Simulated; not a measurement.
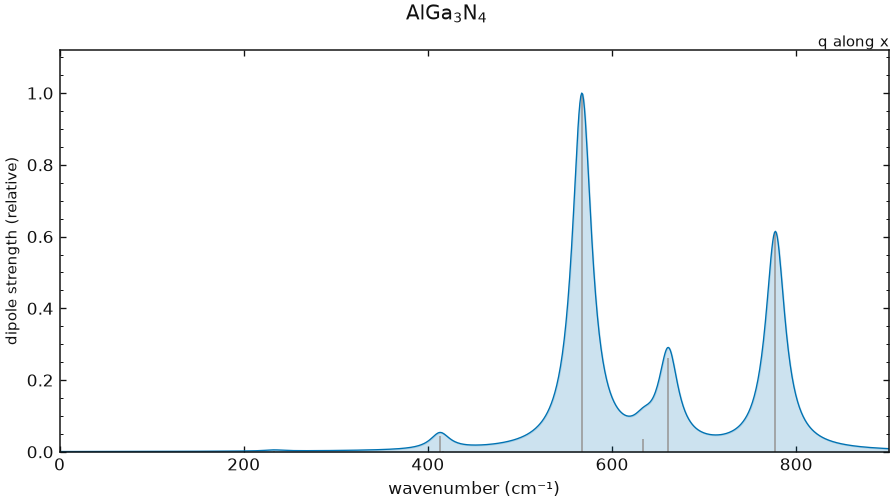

The picture above shows the polar optical modes, transverse and longitudinal, approaching the zone centre along x for AlGa₃N₄, space group P-43m (No. 215). Lines are broadened by Lorentzians of 26 cm⁻¹ full width; the spectrum is scaled to its strongest line.

Structure:
```
CELL_PARAMETERS angstrom
4.45237 0.00000 0.00000
0.00000 4.45237 0.00000
0.00000 0.00000 4.45237
ATOMIC_POSITIONS crystal
Al 0.00000 0.00000 0.00000
Ga 0.50000 0.50000 0.00000
Ga 0.50000 0.00000 0.50000
Ga 0.00000 0.50000 0.50000
N 0.75504 0.75504 0.24496
N 0.75504 0.24496 0.75504
N 0.24496 0.75504 0.75504
N 0.24496 0.24496 0.24496
```

Computed with an electronic-structure code: optical phonons of an insulator on the approach to the zone centre along x, y and z with the field of polar modes, imaginary frequencies are negative; plane waves with PAW datasets. Level: PBEsol, no spin polarisation.

wave cutoff 420 eV; k mesh 6×6×6; occupations fixed; pressure 2 GPa.

### Which of the stronger lines are transverse and which longitudinal?

The transverse (TO, twofold) lines lie at 413.0, 567.3 and 661.2 and the longitudinal (LO) ones at 634.1 and 777.4 cm⁻¹, the same along x, y and z by the cubic symmetry.

Caveats: response not fully shown to be converged on the k mesh.

Run time: the PBEsol phonon run behind this needed 1.8 min of wall time on 2 threads of Intel Xeon 6975P-C (Granite Rapids), with a peak memory of 1.9 GiB. Launch command: `dft run input.yaml --threads 2 --pin off --max-ram 6144MiB --backend cpu --events-out ev --progress --plain --runs-dir out`. The host was shared with other jobs. The program was a development build.
